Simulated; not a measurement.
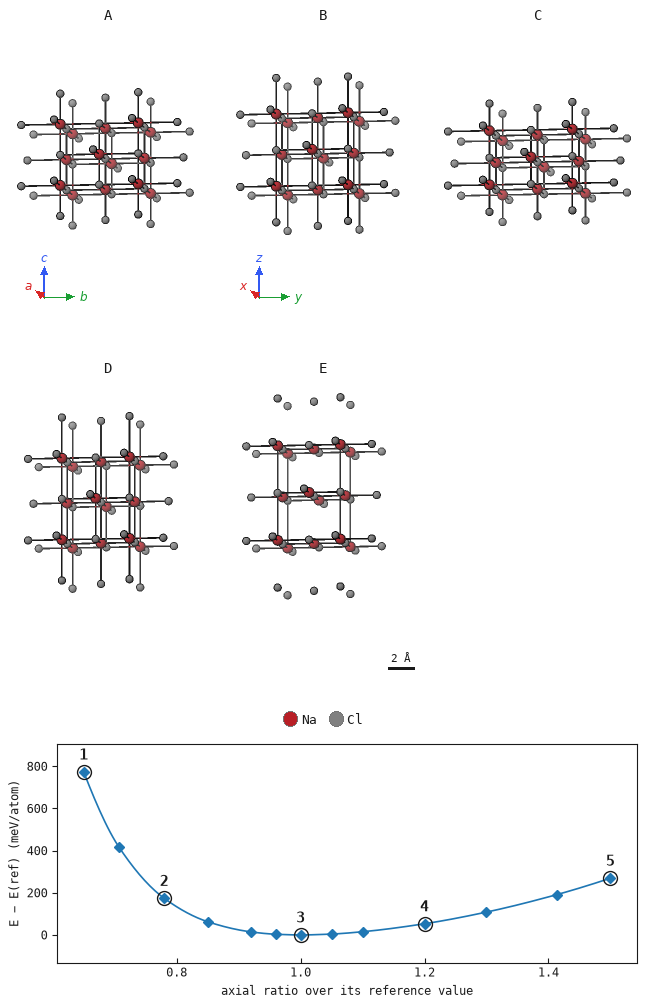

Energy scan for a crystal of NaCl (Fm-3m), in which the ratio of the cell's length along z to its lengths across, counted as 1 for the reference, is changed at fixed volume (a tetragonal or Bain path), with the atoms kept at their fractional coordinates. x, y and z are the Cartesian axes of the input. The frames are shuffled; the numbered points of the plot belong to them. The picture is a ball-and-stick view of the conventional cell (4 times the calculation's cell), seen along the a axis, with a slight tilt. Lengths and directions refer to the drawn axes.

Level of theory: DFT PBE, scalar-relativistic, plane waves, PAW. Settings: plane-wave cutoff 420 eV; k-point mesh 8 × 8 × 8; occupations gaussian; smearing width 0.05 eV; no spin polarisation. Energies (free energies at the smearing named) are counted from the cell as listed in its source, which wasn't relaxed.

Which frame belongs to which numbered point?

Answer. Point 1 is frame C (the relative ratio 0.65, 773 meV/atom); 2 is frame A (the relative ratio 0.78, 174 meV/atom); 3 is frame B (the relative ratio 1.00, 0 meV/atom); 4 is frame D (the relative ratio 1.20, 53 meV/atom); 5 is frame E (the relative ratio 1.50, 269 meV/atom). The lowest computed point lies at the relative ratio 1.00 (0 meV/atom). The end points stand at 773 meV/atom (0.65) and 269 meV/atom (1.50). The distortion takes the space group from Fm-3m to I4/mmm. At the relative ratio 1.50 the cell of the drawing goes a 5.663 → 4.948 Å, b 5.663 → 4.948 Å, c 5.663 → 7.421 Å.

Time and hardware: 13 of the runs behind this (PBE single point; inputs of 2 atoms) needed 1.1 to 2.6 s of wall time each (median 1.9 s), on one thread of Arm Neoverse V1. Launch command: `dft run input.yaml --threads 1 --pin off --max-ram 2560MiB --backend cpu --events-out ev --progress --plain --runs-dir out`. The hosts were shared, so the times are rough. The program was a development build.
